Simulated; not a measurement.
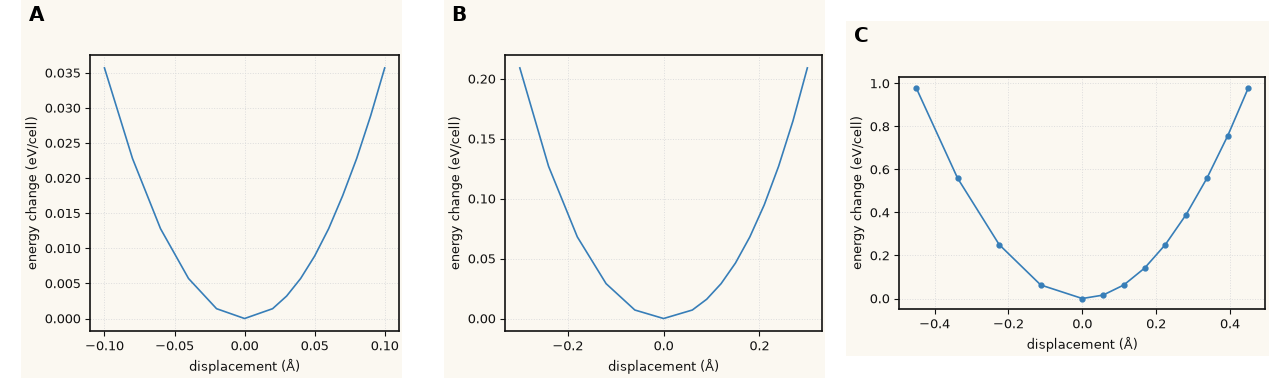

Each panel shows the energy change against displacement for one of these solids: InGaAs₂, P-4m2 (No. 115), 26.6 Å³/atom, direction [0.0, 1.0, 0.0], moved atom 3; Ta, Im-3m (No. 229), 18.0 Å³/atom, direction [0.0, 0.0, 1.0], moved atom 1; Ti, Fm-3m (No. 225), 16.7 Å³/atom, direction [0.70711, 0.70711, 0.0], moved atom 1.

Calculation: one atom of a crystal moved along a line, all else fixed, by plane-wave density functional theory with PAW datasets, free energies less that of the undisturbed cell, pressure positive in compression; scalar-relativistic. Level: PBEsol, no spin polarisation.

Q: Match the panels to the solids.

A: A is InGaAs₂ (energy change from 0.0000 eV/cell to 0.0357 eV/cell); B is Ti (energy change from 0.0000 eV/cell to 0.2091 eV/cell); C is Ta (energy change from 0.0000 eV/cell to 0.9808 eV/cell).

For InGaAs₂, limits of the calculation: reference crystal is not relaxed.

For Ta, limits of the calculation: reference crystal is not relaxed.

For Ti, limits of the calculation: reference crystal is not relaxed.

Time and hardware: 29 of the runs behind this (PBEsol single point; inputs of 4 to 8 atoms) took 6.3 to 55 s of wall time each (median 25 s), on 2 threads of various Arm Neoverse and Intel Xeon processors. The hosts were shared, and the program was a development build.
